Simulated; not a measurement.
System: Ta$_{2}$O$_{5}$, space group C2 (No. 5), 7 atoms in the primitive cell.

Space group C2 (No. 5). a = 8.837 Å, b = 6.654 Å, c = 6.110 Å, α = 90.00°, β = 133.12°, γ = 90.00°
| atom | site | symmetry | x | y | z |
| --- | --- | --- | --- | --- | --- |
| Ta | 4c | 1 | 0.2814 | 0.4867 | 0.8809 |
| O | 4c | 1 | 0.7598 | 0.7430 | 0.0311 |
| O | 4c | 1 | 0.5946 | 0.4874 | 0.2737 |
| O | 2b | 2 | 0.5000 | 0.9569 | 0.5000 |

LDA, built-in PAW, spin-orbit coupling, no magnetisation, 6×6×6 k mesh, 420 eV cutoff, Fermi-Dirac smearing of 0.05 eV.

What will the band structure and density of states look like? The path is X–Γ–Y|L–Γ–Z|N–Γ–M|R–Γ.

The bands leave a gap. The gap along this path is 3.18 eV and indirect, from the valence-band top between Γ and Y to the conduction-band bottom at L; the smallest direct gap is 3.32 eV, at L. At Γ the top valence band lies only 0.01 eV lower. The top valence band spans 0.4 eV and the lowest conduction band 1.3 eV. The direct gaps are 3.42 eV at Γ and 3.90 eV at X. Within the window shown, the tallest peak of the filled states lies 0.5 eV under the valence-band top, at about 8 states per eV and cell.

The PAW data sets were made with another functional. LDA, GGA and most meta-GGA functionals understate gaps. The cell is at −8 GPa in this functional. The cell comes from a database of computed structures, and whether it is the stable form of this composition wasn't checked. In reduced coordinates of the cell that was run, X is (0, −0.5, 0.5), Y is (−0.5, 0, 0), L is (−0.5, −0.5, 0.5), Z is (0.5, 0, −0.5), N is (0.5, −0.5, 0), M is (0, 0, −0.5) and R is (0, −0.5, 0).

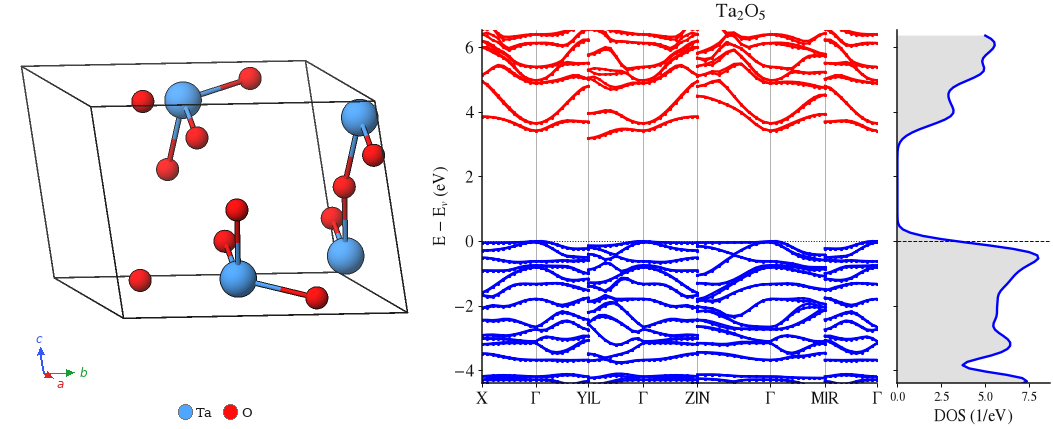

Band structure and density of states, beside the structure. Energies are counted from the top of the valence band. The DOS curve is built from the levels of the k mesh with Gaussians 0.55 eV wide, which also blur the band edges; ripples of that width can come from the mesh.

Timing: the LDA band structure with spin-orbit coupling behind this (7 atoms in its input) took 1.7 min of wall time on 4 threads of Arm Neoverse V2. The command was `dft run input.yaml --threads 4 --pin off --max-ram 11264MiB --backend cpu --events-out ev --progress --plain --runs-dir out`. The host was shared, so the time is rough. The program was a development build.
